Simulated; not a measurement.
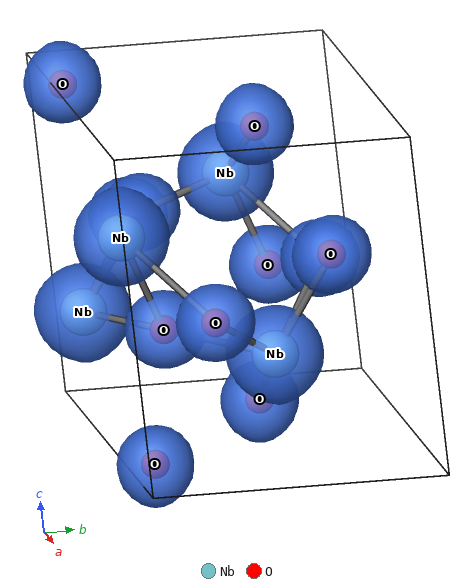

Figure. Nb$_{2}$O$_{5}$. Isosurface of the valence charge density (pseudo) at 1.5 e/Å³ (blue), seen slightly off an axis. Sticks mark near contacts.

Space group C2; a structure from a database of computed crystals, not necessarily the ambient phase.

Theory: Kohn-Sham DFT of a periodic cell, PBEsol, built-in PAW.

The density is the valence pseudo-density of a PAW calculation; it isn't the true density close to the nuclei.

```
Nb O
1.0
     5.95978    0.00000    0.01609
     0.00000    5.08937    0.00000
    -2.68606    0.00000    5.07573
Nb O
4 10
Direct
  0.19120 0.04259 0.29255
  0.69120 0.54259 0.29255
  0.30880 0.54259 0.70745
  0.80880 0.04259 0.70745
  0.07211 0.70967 0.34907
  0.57211 0.20967 0.34907
  0.32266 0.56522 0.04042
  0.82266 0.06522 0.04042
  0.17734 0.06522 0.95958
  0.67734 0.56522 0.95958
  0.42789 0.20967 0.65093
  0.92789 0.70967 0.65093
  0.00000 0.27704 0.50000
  0.50000 0.77704 0.50000
```

How is the density connected at this value?

Answer. At this value the density breaks into separate islands; it holds about 60 % of the electrons treated as valence (semicore included). It bridges none of the near contacts. It is pinched off along the sampled Nb–O (1.88 Å), Nb–O (1.92 Å), Nb–O (1.99 Å) and Nb–O (2.06 Å) contacts. On the grid the lowest density along these lines, outside the cores, is 1.2 e/Å³ (Nb–O, 1.88 Å), 1 e/Å³ (Nb–O, 1.92 Å), 0.89 e/Å³ (Nb–O, 1.99 Å) and 0.75 e/Å³ (Nb–O, 2.06 Å).

Does the calculation make it a metal, or give it a gap?

Answer. It is gapped, with a Kohn–Sham gap of 1.9 eV on the k-point mesh (the band edges may lie off the mesh, which would make the gap smaller).

Timing: the PBEsol cell relaxation behind this (7 atoms in its input) took 1.7 min (wall time) on 4 threads of Arm Neoverse V1, with a peak memory of 0.49 GiB. Launch command: `dft run input.yaml --threads 4 --pin off --max-ram 11264MiB --backend cpu --events-out ev --progress --plain --runs-dir out`. The host was shared, so the time is rough. The program was a development build.
